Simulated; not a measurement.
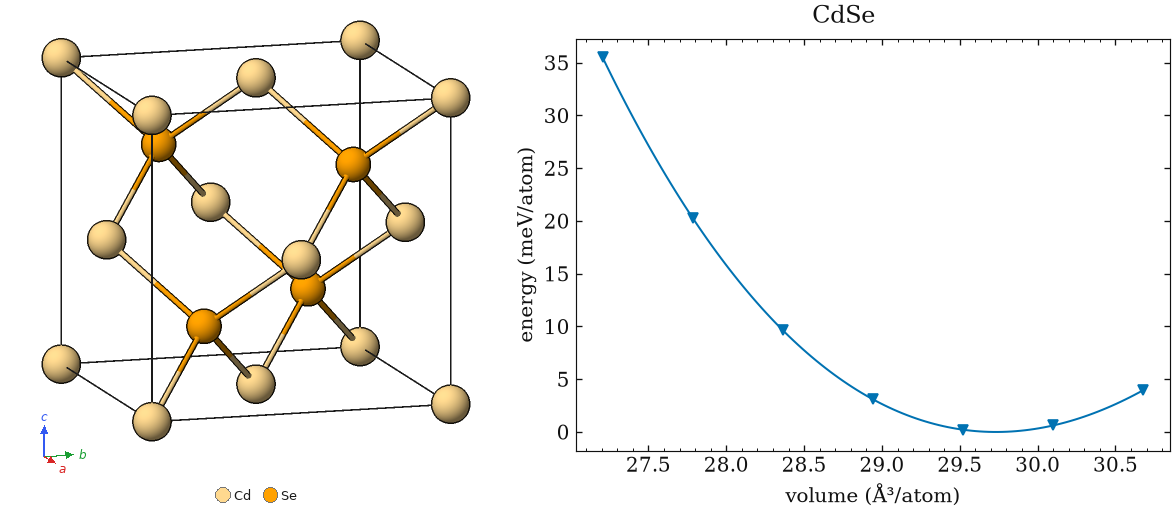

The picture above shows the energy against volume for CdSe, space group F-43m (No. 216). The conventional cell is drawn beside the plot.

Structure:
```xyz
2
Lattice="0.0000 3.0703 3.0703 3.0703 0.0000 3.0703 3.0703 3.0703 0.0000" Properties=species:S:1:pos:R:3 pbc="T T T"
Cd    0.0000    0.0000    0.0000
Se    1.5351    1.5351    1.5351
```

Method: plane-wave DFT, no spin polarisation; energies at scaled volumes of the given cell, shape and fractions fixed, counted from the fit's minimum, third-order Birch-Murnaghan fit. Level: PBE.

- k mesh: 8×8×8
- occupations: Fermi–Dirac
- smearing width: 0.05 eV
- potentials: built-in PAW
- wave cutoff: 420 eV
- density cutoff: 1680 eV

From this curve and the settings, what does the calculation give for the pressure at the same points?

The pressure falls from 4.89 GPa at volume 27.21 Å³/atom to −1.30 GPa at 30.68 Å³/atom, and changes sign near 29.74 Å³/atom.

```json
{"volume (Å³/atom)": "27.21", "pressure (GPa)": "4.89"}
{"volume (Å³/atom)": "27.78", "pressure (GPa)": "3.56"}
{"volume (Å³/atom)": "28.36", "pressure (GPa)": "2.36"}
{"volume (Å³/atom)": "28.94", "pressure (GPa)": "1.29"}
{"volume (Å³/atom)": "29.52", "pressure (GPa)": "0.33"}
{"volume (Å³/atom)": "30.10", "pressure (GPa)": "-0.53"}
{"volume (Å³/atom)": "30.68", "pressure (GPa)": "-1.30"}
```

Cost: the PBE equation of state behind this (2 atoms in its input) took 11 s on 2 threads of Arm Neoverse V1. The host was shared, and the program was a development build.
